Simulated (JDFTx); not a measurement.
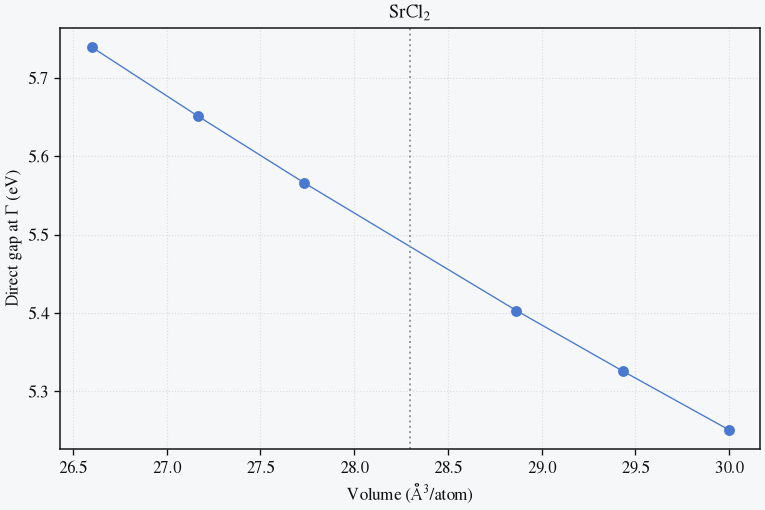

Direct gap at Γ. One run is left out (dotted line).

System: fluorite-type SrCl2, space group Fm-3m, 3 atoms in the primitive cell. The cell is scaled uniformly. Method: PBEsol, PseudoDojo-SR-PBEsol-0.4.1-standard with smoothed tails, no spin polarisation, no spin-orbit coupling, 7×7×7 k mesh, 925 eV cutoff, Fermi-Dirac smearing of 0.05 eV (JDFTx).

```
       volume  Γ (eV)  pressure (GPa)
26.60 Å³/atom    5.74             1.3
27.17 Å³/atom    5.65             0.4
27.73 Å³/atom    5.57            −0.4
28.86 Å³/atom    5.40            −1.7
29.43 Å³/atom    5.33            −2.3
30.00 Å³/atom    5.25            −2.8
```

### What does the missing run, at 28.30 Å³/atom, give?

A fit through the other points against the logarithm of the volume gives 5.49 eV at Γ (a straight line). The run itself gives 5.48 eV, within 0.01 eV of the estimate.

### What is the deformation potential dE/d ln V?

A straight line against ln V has a slope of −4.1 eV at Γ.

The smallest gap over all k points computed is 5.41, 5.33, 5.25, 5.18, 5.10, 5.03 and 4.96 eV in turn; it lies up to 0.33 eV under the lowest value plotted. LDA, GGA and most meta-GGA functionals understate gaps. A mesh with an odd division misses points of the zone boundary, where a smaller gap can lie.

Wall times with 3 atoms in the input: PBEsol equation of state (6 runs), 76 s to 1.9 min each; PBEsol single point, 1.9 min. They ran on one thread of Intel Xeon Platinum 8375C (Ice Lake). Launch command: `jdftx -c 1 -i SrCl2.in -o SrCl2.out`. The times give a sense of scale, and aren't a controlled comparison. The hosts were shared with other jobs.
